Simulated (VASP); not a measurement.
**Run report: W3N4, molecular dynamics (part 1 of 4)**

- system: W3N4 (7 atoms in the cell)
- method: Kohn-Sham DFT of a periodic cell, PBEsol, VASP PAW PBE potentials, recommended, no spin polarisation (VASP 6.6.1)

The structure derives from an entry of the Crystallography Open Database.

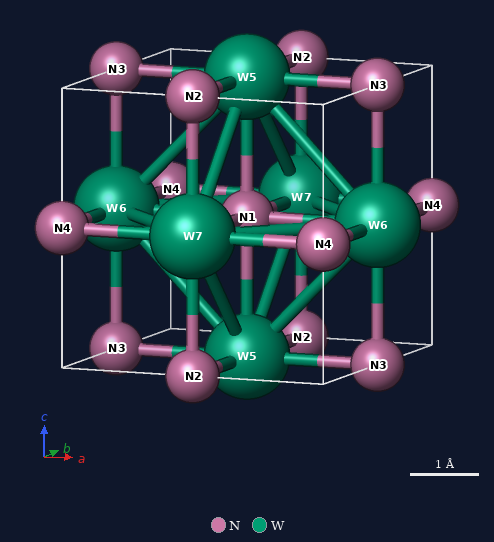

The input geometry (ball-and-stick view of the cell of the calculation, seen slightly off an axis; atoms are numbered from 1 in the order of the input). Near neighbours in the crystal (not all of them lie inside the picture): N has 6 W at 2.09 Å; N has 4 W at 2.09 Å; W has 6 N at 2.09 Å and 8 W at 2.95 Å.

**INCAR**
```
PREC = Accurate ; ENCUT = 520
EDIFF = 1E-5 ; ISMEAR = -1
SIGMA = 0.05 ; LREAL = False
LASPH = True ; NELM = 60
ALGO = Normal ; ISIF = 2
LWAVE = False ; LCHARG = True
GGA = PS ; IBRION = 0
NSW = 20 ; POTIM = 2.0
TEBEG = 300.0 ; TEEND = 300.0
ISYM = 0 ; NELMIN = 4
RANDOM_SEED = 545635 0 0 ; MDALGO = 1
ANDERSEN_PROB = 0.0
```

**KPOINTS**
```
regular mesh
0
Gamma
  4 4 4
```

**POSCAR**
```
W3N4
1.0
    4.1711986900      0.0000000000      0.0000000000
    0.0000000000      4.1711986900      0.0000000000
    0.0000000000      0.0000000000      4.1711986900
N W
4 3
Direct
    0.5000000000      0.5000000000      0.5000000000
    0.5000000000      0.0000000000      0.0000000000
    0.0000000000      0.5000000000      0.0000000000
    0.0000000000      0.0000000000      0.5000000000
    0.5000000000      0.5000000000      0.0000000000
    0.0000000000      0.5000000000      0.5000000000
    0.5000000000      0.0000000000      0.5000000000
```

Launched with:
```bash
cat potpaw_PBE.64/N/POTCAR potpaw_PBE.64/W_sv/POTCAR > POTCAR
mpirun -np 1 vasp_std > vasp.out
```

**OSZICAR**
```
N       E                     dE             d eps       ncg     rms          rms(c)
DAV:   1     0.760622693088E+03    0.76062E+03   -0.36247E+04  2696   0.192E+03
DAV:   2    -0.245789325767E+02   -0.78520E+03   -0.76532E+03  2856   0.587E+02
DAV:   3    -0.864056696889E+02   -0.61827E+02   -0.59641E+02  3153   0.151E+02
DAV:   4    -0.884980394643E+02   -0.20924E+01   -0.19871E+01  3283   0.257E+01
DAV:   5    -0.885496929341E+02   -0.51653E-01   -0.50936E-01  3263   0.347E+00    0.615E+01
DAV:   6    -0.780505181841E+02    0.10499E+02   -0.78782E+01  3181   0.468E+01    0.219E+01
DAV:   7    -0.771664032160E+02    0.88411E+00   -0.76299E+00  3202   0.139E+01    0.153E+01
DAV:   8    -0.769362102622E+02    0.23019E+00   -0.10199E+00  3190   0.599E+00    0.185E+00
DAV:   9    -0.769277789757E+02    0.84313E-02   -0.55343E-02  3132   0.154E+00    0.378E-01
DAV:  10    -0.769274229187E+02    0.35606E-03   -0.13743E-02  3313   0.777E-01    0.290E-01
DAV:  11    -0.769272596811E+02    0.16324E-03   -0.17978E-03  3068   0.401E-01    0.251E-01
DAV:  12    -0.769269977616E+02    0.26192E-03   -0.14339E-03  3217   0.223E-01    0.348E-02
DAV:  13    -0.769270093820E+02   -0.11620E-04   -0.12057E-04  2631   0.742E-02    0.172E-02
DAV:  14    -0.769270125978E+02   -0.32158E-05   -0.12653E-05  1808   0.350E-02
      1 T=   300. E= -.76694343E+02 F= -.76927013E+02 E0= -.76901644E+02  EK= 0.23267E+00 SP= 0.00E+00 SK= 0.00E+00
       N       E                     dE             d eps       ncg     rms          rms(c)
DAV:   1    -0.769157525595E+02    0.11257E-01   -0.39173E+00  2669   0.117E+01    0.264E-01
DAV:   2    -0.769234131496E+02   -0.76606E-02   -0.86992E-02  3333   0.164E+00    0.166E-01
DAV:   3    -0.769229087611E+02    0.50439E-03   -0.15792E-03  3139   0.256E-01    0.985E-02
DAV:   4    -0.769226974545E+02    0.21131E-03   -0.96961E-04  3313   0.198E-01    0.306E-02
DAV:   5    -0.769227062595E+02   -0.88050E-05   -0.22550E-04  3129   0.120E-01    0.231E-02
DAV:   6    -0.769227027591E+02    0.35004E-05   -0.14391E-05  1789   0.404E-02
      2 T=   295. E= -.76694289E+02 F= -.76922703E+02 E0= -.76896937E+02  EK= 0.22841E+00 SP= 0.00E+00 SK= 0.00E+00
       N       E                     dE             d eps       ncg     rms          rms(c)
DAV:   1    -0.769103295271E+02    0.12377E-01   -0.26130E-02  3770   0.301E+00    0.104E-01
DAV:   2    -0.769110928032E+02   -0.76328E-03   -0.80639E-03  2804   0.500E-01    0.571E-02
DAV:   3    -0.769110886119E+02    0.41913E-05   -0.17902E-04  3044   0.666E-02    0.394E-02
DAV:   4    -0.769110866346E+02    0.19773E-05   -0.10825E-05  1693   0.276E-02
      3 T=   280. E= -.76694074E+02 F= -.76911087E+02 E0= -.76884390E+02  EK= 0.21701E+00 SP= 0.00E+00 SK= 0.00E+00
       N       E                     dE             d eps       ncg     rms          rms(c)
DAV:   1    -0.768945634282E+02    0.16525E-01   -0.36918E-02  3958   0.304E+00    0.898E-02
DAV:   2    -0.768954702756E+02   -0.90685E-03   -0.96864E-03  2793   0.565E-01    0.856E-02
DAV:   3    -0.768954680284E+02    0.22472E-05   -0.24754E-04  3340   0.106E-01    0.624E-02
DAV:   4    -0.768954650453E+02    0.29831E-05   -0.18226E-05  1842   0.404E-02
      4 T=   260. E= -.76693883E+02 F= -.76895465E+02 E0= -.76868530E+02  EK= 0.20158E+00 SP= 0.00E+00 SK= 0.00E+00
       N       E                     dE             d eps       ncg     rms          rms(c)
DAV:   1    -0.768783271754E+02    0.17141E-01   -0.21240E-02  3892   0.277E+00    0.121E-01
DAV:   2    -0.768787165448E+02   -0.38937E-03   -0.43731E-03  2879   0.429E-01    0.968E-02
DAV:   3    -0.768787089708E+02    0.75740E-05   -0.17282E-04  3364   0.114E-01    0.726E-02
DAV:   4    -0.768787037625E+02    0.52083E-05   -0.61091E-05  2481   0.700E-02
      5 T=   238. E= -.76693849E+02 F= -.76878704E+02 E0= -.76852988E+02  EK= 0.18485E+00 SP= 0.00E+00 SK= 0.00E+00
       N       E                     dE             d eps       ncg     rms          rms(c)
DAV:   1    -0.768620248978E+02    0.16684E-01   -0.15038E-02  4046   0.267E+00    0.130E-01
DAV:   2    -0.768622585324E+02   -0.23363E-03   -0.32164E-03  2850   0.339E-01    0.586E-02
DAV:   3    -0.768622428803E+02    0.15652E-04   -0.13496E-04  2930   0.926E-02    0.322E-02
DAV:   4    -0.768622430335E+02   -0.15320E-06   -0.46661E-05  2357   0.628E-02
      6 T=   217. E= -.76693794E+02 F= -.76862243E+02 E0= -.76838288E+02  EK= 0.16845E+00 SP= 0.00E+00 SK= 0.00E+00
       N       E                     dE             d eps       ncg     rms          rms(c)
DAV:   1    -0.768475716975E+02    0.14671E-01   -0.11089E-02  4125   0.259E+00    0.397E-02
DAV:   2    -0.768477040880E+02   -0.13239E-03   -0.15651E-03  2860   0.263E-01    0.285E-02
DAV:   3    -0.768477004240E+02    0.36640E-05   -0.58821E-05  2504   0.688E-02    0.196E-02
DAV:   4    -0.768476992067E+02    0.12173E-05   -0.72397E-06  1645   0.246E-02
      7 T=   199. E= -.76693671E+02 F= -.76847699E+02 E0= -.76825187E+02  EK= 0.15403E+00 SP= 0.00E+00 SK= 0.00E+00
       N       E                     dE             d eps       ncg     rms          rms(c)
DAV:   1    -0.768374722124E+02    0.10228E-01   -0.91088E-03  4413   0.255E+00    0.315E-02
DAV:   2    -0.768375580351E+02   -0.85823E-04   -0.10171E-03  2881   0.210E-01    0.343E-02
DAV:   3    -0.768375581284E+02   -0.93338E-07   -0.21352E-05  2104   0.356E-02    0.244E-02
DAV:   4    -0.768375580642E+02    0.64233E-07   -0.59304E-06  1632   0.243E-02
      8 T=   186. E= -.76693518E+02 F= -.76837558E+02 E0= -.76816009E+02  EK= 0.14404E+00 SP= 0.00E+00 SK= 0.00E+00
       N       E                     dE             d eps       ncg     rms          rms(c)
DAV:   1    -0.768346577789E+02    0.29003E-02   -0.77616E-03  3615   0.254E+00    0.244E-02
DAV:   2    -0.768347390359E+02   -0.81257E-04   -0.91541E-04  2840   0.193E-01    0.196E-02
DAV:   3    -0.768347383412E+02    0.69469E-06   -0.19099E-05  2174   0.318E-02    0.139E-02
DAV:   4    -0.768347380926E+02    0.24859E-06   -0.28721E-06  1607   0.151E-02
      9 T=   182. E= -.76693363E+02 F= -.76834738E+02 E0= -.76813670E+02  EK= 0.14138E+00 SP= 0.00E+00 SK= 0.00E+00
       N       E                     dE             d eps       ncg     rms          rms(c)
DAV:   1    -0.768419424852E+02   -0.72041E-02   -0.69122E-03  3883   0.260E+00    0.208E-02
DAV:   2    -0.768420005618E+02   -0.58077E-04   -0.65171E-04  2850   0.166E-01    0.173E-02
DAV:   3    -0.768419996672E+02    0.89462E-06   -0.16568E-05  2013   0.338E-02    0.118E-02
DAV:   4    -0.768419992477E+02    0.41947E-06   -0.21396E-06  1607   0.127E-02
     10 T=   192. E= -.76693256E+02 F= -.76841999E+02 E0= -.76821126E+02  EK= 0.14874E+00 SP= 0.00E+00 SK= 0.00E+00
       N       E                     dE             d eps       ncg     rms          rms(c)
DAV:   1    -0.768612524211E+02   -0.19253E-01   -0.65872E-03  3579   0.275E+00    0.197E-02
DAV:   2    -0.768613050227E+02   -0.52602E-04   -0.65194E-04  2855   0.171E-01    0.161E-02
DAV:   3    -0.768613031170E+02    0.19057E-05   -0.23653E-05  2091   0.452E-02    0.785E-03
DAV:   4    -0.768613028619E+02    0.25514E-06   -0.24858E-06  1577   0.136E-02
     11 T=   217. E= -.76693236E+02 F= -.76861303E+02 E0= -.76840627E+02  EK= 0.16807E+00 SP= 0.00E+00 SK= 0.00E+00
       N       E                     dE             d eps       ncg     rms          rms(c)
DAV:   1    -0.768932740015E+02   -0.31971E-01   -0.70941E-03  3890   0.301E+00    0.191E-02
DAV:   2    -0.768933390412E+02   -0.65040E-04   -0.77068E-04  2814   0.176E-01    0.164E-02
DAV:   3    -0.768933374125E+02    0.16288E-05   -0.16355E-05  2005   0.347E-02    0.108E-02
DAV:   4    -0.768933369025E+02    0.50995E-06   -0.23357E-06  1597   0.124E-02
     12 T=   258. E= -.76693311E+02 F= -.76893337E+02 E0= -.76873076E+02  EK= 0.20003E+00 SP= 0.00E+00 SK= 0.00E+00
       N       E                     dE             d eps       ncg     rms          rms(c)
DAV:   1    -0.769373364025E+02   -0.43999E-01   -0.76881E-03  3782   0.333E+00    0.190E-02
DAV:   2    -0.769374117054E+02   -0.75303E-04   -0.89084E-04  2847   0.183E-01    0.164E-02
DAV:   3    -0.769374115945E+02    0.11095E-06   -0.13156E-05  2120   0.242E-02    0.113E-02
DAV:   4    -0.769374113362E+02    0.25832E-06   -0.21582E-06  1602   0.128E-02
     13 T=   315. E= -.76693461E+02 F= -.76937411E+02 E0= -.76917843E+02  EK= 0.24395E+00 SP= 0.00E+00 SK= 0.00E+00
       N       E                     dE             d eps       ncg     rms          rms(c)
DAV:   1    -0.769915264235E+02   -0.54115E-01   -0.81125E-03  3858   0.370E+00    0.242E-02
DAV:   2    -0.769916364615E+02   -0.11004E-03   -0.12984E-03  2792   0.218E-01    0.180E-02
DAV:   3    -0.769916353794E+02    0.10821E-05   -0.19855E-05  2167   0.306E-02    0.130E-02
DAV:   4    -0.769916347743E+02    0.60508E-06   -0.29800E-06  1597   0.142E-02
     14 T=   384. E= -.76693660E+02 F= -.76991635E+02 E0= -.76972984E+02  EK= 0.29797E+00 SP= 0.00E+00 SK= 0.00E+00
       N       E                     dE             d eps       ncg     rms          rms(c)
DAV:   1    -0.770531606972E+02   -0.61525E-01   -0.88022E-03  3817   0.411E+00    0.232E-02
DAV:   2    -0.770532931031E+02   -0.13241E-03   -0.14999E-03  2804   0.231E-01    0.241E-02
DAV:   3    -0.770532926680E+02    0.43513E-06   -0.19090E-05  2247   0.242E-02    0.178E-02
DAV:   4    -0.770532916074E+02    0.10606E-05   -0.38650E-06  1622   0.159E-02
     15 T=   463. E= -.76693878E+02 F= -.77053292E+02 E0= -.77035680E+02  EK= 0.35941E+00 SP= 0.00E+00 SK= 0.00E+00
       N       E                     dE             d eps       ncg     rms          rms(c)
DAV:   1    -0.771191059398E+02   -0.65813E-01   -0.98421E-03  4503   0.451E+00    0.279E-02
DAV:   2    -0.771192660222E+02   -0.16008E-03   -0.18389E-03  2769   0.258E-01    0.248E-02
DAV:   3    -0.771192644278E+02    0.15944E-05   -0.24356E-05  2318   0.337E-02    0.185E-02
DAV:   4    -0.771192635323E+02    0.89547E-06   -0.30832E-06  1587   0.143E-02
     16 T=   548. E= -.76694103E+02 F= -.77119264E+02 E0= -.77102736E+02  EK= 0.42516E+00 SP= 0.00E+00 SK= 0.00E+00
       N       E                     dE             d eps       ncg     rms          rms(c)
DAV:   1    -0.771861904643E+02   -0.66926E-01   -0.10012E-02  4303   0.491E+00    0.284E-02
DAV:   2    -0.771863541968E+02   -0.16373E-03   -0.18554E-03  2767   0.254E-01    0.251E-02
DAV:   3    -0.771863531551E+02    0.10417E-05   -0.20604E-05  2200   0.316E-02    0.186E-02
DAV:   4    -0.771863524677E+02    0.68740E-06   -0.26834E-06  1617   0.142E-02
     17 T=   634. E= -.76694332E+02 F= -.77186352E+02 E0= -.77170779E+02  EK= 0.49202E+00 SP= 0.00E+00 SK= 0.00E+00
       N       E                     dE             d eps       ncg     rms          rms(c)
DAV:   1    -0.772513732865E+02   -0.65020E-01   -0.11170E-02  4750   0.530E+00    0.331E-02
DAV:   2    -0.772515324154E+02   -0.15913E-03   -0.18601E-03  2767   0.258E-01    0.219E-02
DAV:   3    -0.772515310265E+02    0.13889E-05   -0.22681E-05  2298   0.295E-02    0.155E-02
DAV:   4    -0.772515297654E+02    0.12611E-05   -0.42823E-06  1587   0.161E-02
     18 T=   718. E= -.76694519E+02 F= -.77251530E+02 E0= -.77236466E+02  EK= 0.55701E+00 SP= 0.00E+00 SK= 0.00E+00
       N       E                     dE             d eps       ncg     rms          rms(c)
DAV:   1    -0.773121869809E+02   -0.60656E-01   -0.11128E-02  4479   0.566E+00    0.331E-02
DAV:   2    -0.773123298746E+02   -0.14289E-03   -0.16895E-03  2714   0.252E-01    0.223E-02
DAV:   3    -0.773123280620E+02    0.18126E-05   -0.24294E-05  2172   0.307E-02    0.156E-02
DAV:   4    -0.773123265740E+02    0.14880E-05   -0.40616E-06  1587   0.174E-02
     19 T=   796. E= -.76694642E+02 F= -.77312327E+02 E0= -.77297143E+02  EK= 0.61769E+00 SP= 0.00E+00 SK= 0.00E+00
       N       E                     dE             d eps       ncg     rms          rms(c)
DAV:   1    -0.773670857211E+02   -0.54758E-01   -0.12506E-02  4629   0.598E+00    0.362E-02
DAV:   2    -0.773672223398E+02   -0.13662E-03   -0.16292E-03  2769   0.252E-01    0.213E-02
DAV:   3    -0.773672213320E+02    0.10079E-05   -0.18077E-05  2174   0.264E-02    0.145E-02
DAV:   4    -0.773672201333E+02    0.11987E-05   -0.43505E-06  1570   0.171E-02
     20 T=   867. E= -.76694689E+02 F= -.77367220E+02 E0= -.77351504E+02  EK= 0.67253E+00 SP= 0.00E+00 SK= 0.00E+00
```

**Parts of OUTCAR**
```
PREC = Accurate
   ENCUT = 520
   EDIFF = 1E-5
   ISMEAR = -1
   LREAL = False
   LASPH = True
   NELM = 60
   ISIF = 2
   GGA = PS
   IBRION = 0
   NSW = 20
   POTIM = 2.0
   TEBEG = 300.0
   ISYM = 0
   NELMIN = 4

 ion  position               nearest neighbor table
   1  0.500  0.500  0.500-   5 2.09   6 2.09   7 2.09   5 2.09   7 2.09   6 2.09
   2  0.500  0.000  0.000-   5 2.09   7 2.09   7 2.09   5 2.09
   3  0.000  0.500  0.000-   5 2.09   6 2.09   6 2.09   5 2.09
   4  0.000  0.000  0.500-   6 2.09   7 2.09   6 2.09   7 2.09
   5  0.500  0.500  0.000-   1 2.09   2 2.09   3 2.09   1 2.09   2 2.09   3 2.09   6 2.95   7 2.95
                             7 2.95   7 2.95   7 2.95   6 2.95   6 2.95   6 2.95
   6  0.000  0.500  0.500-   1 2.09   3 2.09   4 2.09   3 2.09   4 2.09   1 2.09   5 2.95   7 2.95
                             7 2.95   5 2.95   5 2.95   7 2.95   5 2.95   7 2.95
   7  0.500  0.000  0.500-   1 2.09   2 2.09   4 2.09   2 2.09   1 2.09   4 2.09   5 2.95   6 2.95
                             5 2.95   6 2.95   5 2.95   5 2.95   6 2.95   6 2.95

IMPORTANT INFORMATION: All symmetrisations will be switched off!
NOSYMM: (Re-)initialisation of all symmetry stuff for point group C_1.

----------------------------------------------------------------------------------------

                                     Primitive cell

  volume of cell :      72.5743

  direct lattice vectors                    reciprocal lattice vectors
     4.171198690  0.000000000  0.000000000     0.239739239  0.000000000  0.000000000
     0.000000000  4.171198690  0.000000000     0.000000000  0.239739239  0.000000000
     0.000000000  0.000000000  4.171198690     0.000000000  0.000000000  0.239739239

  length of vectors
     4.171198690  4.171198690  4.171198690     0.239739239  0.239739239  0.239739239

  position of ions in fractional coordinates (direct lattice)
     0.500000000  0.500000000  0.500000000
     0.500000000  0.000000000  0.000000000
     0.000000000  0.500000000  0.000000000
     0.000000000  0.000000000  0.500000000
     0.500000000  0.500000000  0.000000000
     0.000000000  0.500000000  0.500000000
     0.500000000  0.000000000  0.500000000

  ion indices of the primitive-cell ions
   primitive index   ion index
                 1           1
                 2           2
                 3           3
                 4           4
                 5           5
                 6           6
                 7           7

----------------------------------------------------------------------------------------

 KPOINTS: regular mesh

Automatic generation of k-mesh.
 Grid dimensions read from file:
 generate k-points for:    4    4    4

 Generating k-lattice:

  Cartesian coordinates                     Fractional coordinates (reciprocal lattice)
     0.059934810  0.000000000  0.000000000     0.250000000  0.000000000  0.000000000
     0.000000000  0.059934810  0.000000000     0.000000000  0.250000000  0.000000000
     0.000000000  0.000000000  0.059934810     0.000000000  0.000000000  0.250000000

  Length of vectors
     0.059934810  0.059934810  0.059934810

  Shift w.r.t. Gamma in fractional coordinates (k-lattice)
     0.000000000  0.000000000  0.000000000

 Subroutine IBZKPT returns following result:
 ===========================================

 Found     36 irreducible k-points:

 Following reciprocal coordinates:
            Coordinates               Weight
  0.000000  0.000000  0.000000      1.000000
  0.250000  0.000000  0.000000      2.000000
  0.000000  0.250000  0.000000      2.000000
  0.000000  0.000000  0.250000      2.000000
  0.500000  0.000000  0.000000      1.000000
  0.000000  0.500000  0.000000      1.000000
  0.000000  0.000000  0.500000      1.000000
  0.250000  0.250000  0.000000      2.000000
  0.000000  0.250000  0.250000      2.000000
  0.250000  0.000000  0.250000      2.000000
 -0.250000  0.250000  0.000000      2.000000
 -0.250000  0.000000  0.250000      2.000000
  0.000000 -0.250000  0.250000      2.000000
  0.500000  0.250000  0.000000      2.000000
  0.000000  0.500000  0.250000      2.000000
  0.250000  0.000000  0.500000      2.000000
 -0.250000  0.500000  0.000000      2.000000
  0.500000  0.000000  0.250000      2.000000
  0.000000  0.250000  0.500000      2.000000
  0.500000  0.500000  0.000000      1.000000
  0.000000  0.500000  0.500000      1.000000
  0.500000  0.000000  0.500000      1.000000
  0.250000  0.250000  0.250000      2.000000
 -0.250000  0.250000  0.250000      2.000000
 [... further k-points ...]
   k-points           NKPTS =     36   k-points in BZ     NKDIM =     36   number of bands    NBANDS=     37
   number of dos      NEDOS =    301   number of ions     NIONS =      7
   total plane-waves  NPLWV =  32768
   dimension x,y,z NGX =    32 NGY =   32 NGZ =   32
   dimension x,y,z NGXF=    64 NGYF=   64 NGZF=   64
   ions per type =               4   3
   NGX,Y,Z   is equivalent  to a cutoff of  12.75, 12.75, 12.75 a.u.
   NGXF,Y,Z  is equivalent  to a cutoff of  25.51, 25.51, 25.51 a.u.
 SYSTEM =  unknown system
   PREC   = accura    normal or accurate (medium, high low for compatibility)
   ISTART =      0    job   : 0-new  1-cont  2-samecut
   ICHARG =      2    charge: 1-file 2-atom 10-const
   ISPIN  =      1    spin polarized calculation?
   LNONCOLLINEAR =      F non collinear calculations
   LSORBIT =      F    spin-orbit coupling
   LASPH  =      T    aspherical Exc in radial PAW
   ENCUT  =  520.0 eV  38.22 Ry    6.18 a.u.   7.76  7.76  7.76*2*pi/ulx,y,z
   NELM   =     60;   NELMIN=  4; NELMDL= -5     # of ELM steps
   EDIFF  = 0.1E-04   stopping-criterion for ELM
   LREAL  =      F    real-space projection
   EDIFFG = 0.1E-03   stopping-criterion for IOM
   NSW    =     20    number of steps for IOM
   IBRION =      0    ionic relax: 0-MD 1-quasi-New 2-CG
   NFREE  =      0    steps in history (QN), initial steepest desc. (CG)
   ISIF   =      2    stress and relaxation
   ISYM   =      0    0-nonsym 1-usesym 2-fastsym
   POTIM  = 2.0000    time-step for ionic-motion
   TEBEG  =  300.0;   TEEND  = 300.0 temperature during run
   PSTRESS=    0.0 pullay stress
   NELECT =      62.0000    total number of electrons
   NUPDOWN=      -1.0000    fix difference up-down
   EMIN   =  10.00;   EMAX   =-10.00  energy-range for DOS
   EFERMI =   0.00;   METHOD = LEGACY
   ISMEAR =    -1;   SIGMA  =   0.05  broadening in eV -4-tet -1-fermi 0-gaus
   EFERMI_NEDOS =   21; number of points for ismear=-14 and -15
   IALGO  =     38    algorithm
   IMIX   =      4    mixing-type and parameters
     AMIX     =   0.40;   BMIX     =  1.00
     AMIX_MAG =   1.60;   BMIX_MAG =  1.00
  volume/ion in A,a.u.               =      10.37        69.97
  Fermi-wavevector in a.u.,A,eV,Ry     =   1.553381  2.935464 32.830736  2.412991
  Thomas-Fermi vector in A             =   2.657620
   LORBIT       =      0    0 simple, 1 ext, 2 COOP (PROOUT), +10 PAW based schemes
   GGA     = PS    functional components
   LHFCALC =     F    Hartree Fock is set to
   AEXX    =    0.0000 exact exchange contribution
   IVDW    =     0    specifies the selected vdW correction
   LEPSILON=     F    determine dielectric tensor
   LRPA    =     F    only Hartree local field effects (RPA)
 molecular dynamics for ions
 non-spin polarized calculation
  energy-cutoff  :      520.00
  volume of cell :       72.57
 maximum number of plane-waves:      1972
   NGX = 15   NGY = 15   NGZ = 15
```

The PBEsol dynamics run behind this (7 atoms in its input) took 3.6 min of wall time on one MPI rank of Intel Xeon 6975P-C (Granite Rapids). The host was shared with other jobs.
